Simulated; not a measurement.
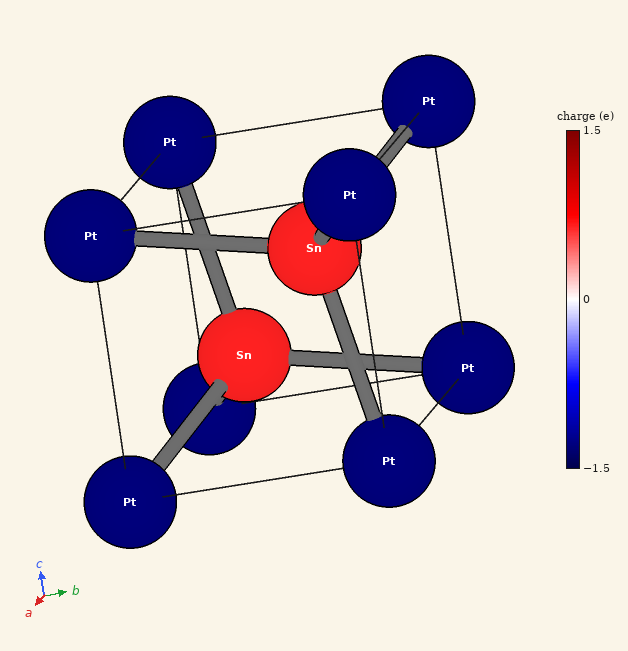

Ball-and-stick drawing of the structure, looking slightly off an axis. The outline marks the simulation cell. The atoms of this Sn₂Pt cell are coloured by their Bader charge.

Computational set-up: DFT, PAW plane waves, r2SCAN, a kinetic-energy cutoff of 500 eV, Brillouin-zone sampling on a 9×9×9 mesh, Fermi-Dirac smearing of 0.12 eV, no spin polarisation.

**Which atoms are positive and which negative?**

Most positive: Sn; most negative: Pt. Charges: about Sn +0.6 e; Pt -1.3 e.

Provenance: a structure as deposited in the Crystallography Open Database, scaled to 101.8 % of the listed volume; not relaxed. The program was used for an electronic-structure calculation on it.

Time and hardware: the run behind this (3 atoms in its input) took 38 s (wall time) on one thread (processor not recorded). The program was a development build.
